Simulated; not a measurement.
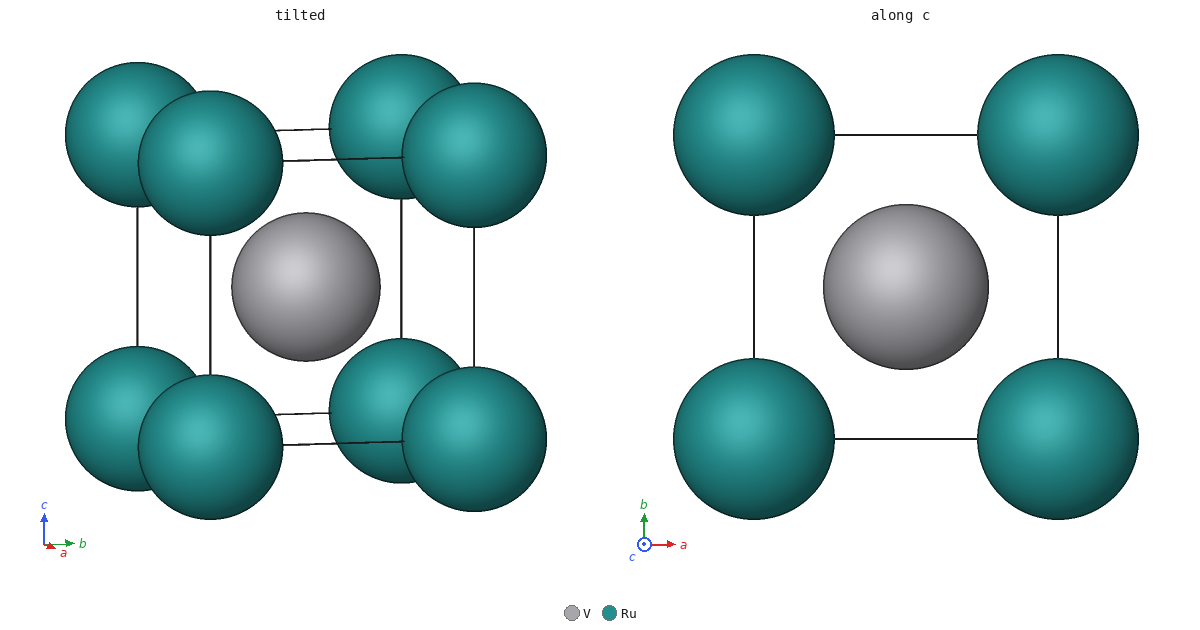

The figure gives a spheres-only picture of the atoms, viewed slightly off an axis and along the c axis. The wireframe shows the conventional unit cell.

VRu, space group P4/mmm (No. 123), a = 2.960 Å, b = 2.960 Å, c = 3.090 Å, α = 90.00°, β = 90.00°, γ = 90.00°. Origin of the cell: a structure as deposited in the Crystallography Open Database. Earlier steps of the study may have refined or changed the cell and positions. It was run through an electronic-structure code as a DFT input.

This one geometry was computed with an electronic-structure code (DFT, plane waves, PAW) at three levels of theory: PBE with spin-orbit coupling, PBE and PBEsol.

Which level gives the highest pressure at this volume, and what does that say about its equilibrium volume?

Answer. Highest: PBE with spin-orbit coupling (1.4 GPa) and PBE (1.3 GPa), which points to the largest equilibrium volume. Lowest, with the smallest volume: PBEsol (-8.0 GPa). Levels within 0.5 GPa of each other can't be told apart.

How does the band gap change with the level of theory?

Answer. All levels give a metal.

Collect the results in a table.

Answer.
| level | cutoff (eV) | k-mesh of the run's cell | gap (eV) | pressure (GPa) | absolute moment (μB/atom) |
| --- | --- | --- | --- | --- | --- |
| PBE with spin-orbit coupling | 420 | 12×12×12 | metal | 1.4 | 0.31 |
| PBE | 420 | 12×12×12 | metal | 1.3 | 0.31 |
| PBEsol | 420 | 12×12×12 | metal | -8.0 | 0.13 |

Gaps are taken on the k-mesh, the band path or extra points of each run.

Wall-clock times with 2 atoms in the input: PBE single point, 3 s on 8 threads of Arm Neoverse V2; PBEsol single point, 6.8 s on 4 threads of Intel Xeon Platinum 8259CL (Skylake/Cascade Lake); PBE single point with spin-orbit coupling, 14 s on 8 threads of Arm Neoverse V2. Each time covers all that its run computed. The hosts were shared, so the times are rough. The program was a development build.
